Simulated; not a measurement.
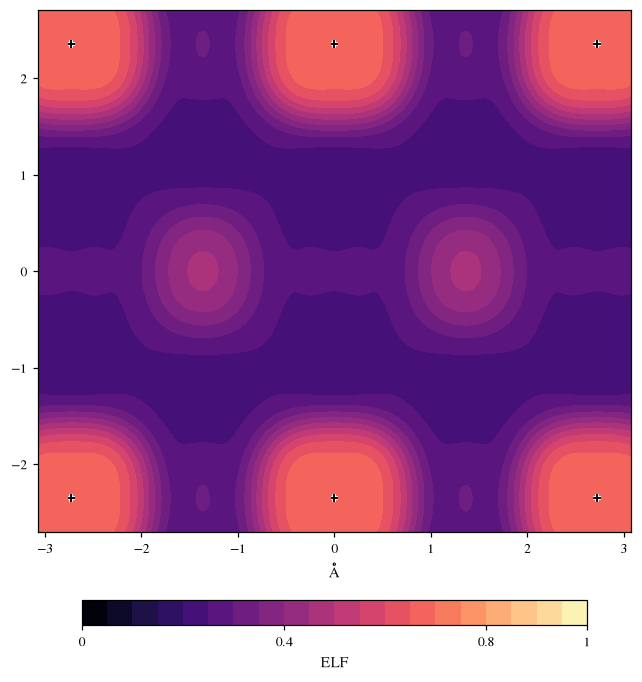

The electron localisation function on a plane through atoms (crosses mark nuclei in the plane).

Computed with DFT PBEsol, scalar-relativistic, plane waves, PAW.

Candidates:
A. Pt, a = 2.73 Å, b = 2.73 Å, c = 4.71 Å, α = 90.00°, β = 90.00°, γ = 120.00°. Space group P6₃/mmc; a cell that goes back to a database of computed crystals (as listed there, or changed since), not necessarily the ambient phase.
B. HfN, a = 4.50 Å, b = 4.50 Å, c = 4.50 Å, α = 90.00°, β = 90.00°, γ = 90.00°. Space group Fm-3m; computed without spin polarisation.
C. TaN, a = 4.38 Å, b = 4.38 Å, c = 4.38 Å, α = 90.00°, β = 90.00°, γ = 90.00°. Space group Fm-3m.

Question: Which candidate gave the map?

Answer: Candidate A: Pt on the (100) plane of the conventional cell, which holds Pt. Pt–Pt (2.73 Å): the ELF is about 0.30 at the midpoint: no localised pair shows between them.

Cost: 3 timed runs behind this (inputs of 2 atoms) took 10 to 27 s of wall time each, on 1 to 2 threads of various Arm Neoverse and Intel Xeon processors. The hosts were shared with other jobs. The program was a development build.
